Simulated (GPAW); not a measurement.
InHg (space group R-3m, No. 166). Coordinates: an entry of the Crystallography Open Database, as set up for an electronic-structure calculation.

```
CELL_PARAMETERS angstrom
3.59200 0.00000 0.00000
-1.79600 3.11076 0.00000
0.00000 0.00000 13.07200
ATOMIC_POSITIONS crystal
Hg 0.00000 0.00000 0.00000
In 0.66667 0.33333 0.83333
Hg 0.66667 0.33333 0.33333
In 0.33333 0.66667 0.16667
Hg 0.33333 0.66667 0.66667
In 0.00000 0.00000 0.50000
```

Describe the stacking along c, with columns A (0, 0), B (1/3, 2/3), C (2/3, 1/3) of the hexagonal mesh.

Hg(A) – In(B) – Hg(C) – In(A) – Hg(B) – In(C) (six layers in 13.07 Å).

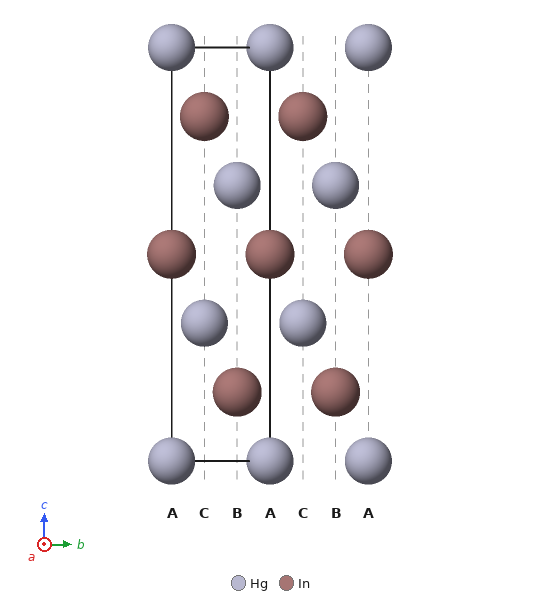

The picture looks along a close-packed row of the hexagonal mesh; c points upwards. The dashed lines mark the three columns A (0, 0), B (1/3, 2/3) and C (2/3, 1/3). The sequence starts with the first layer at or above the cell's origin.

The PBE single point behind this (2 atoms in its input) took 92 s on one thread of Intel Xeon Platinum 8259CL (Skylake/Cascade Lake). The host was shared with other jobs, which can slow a run.
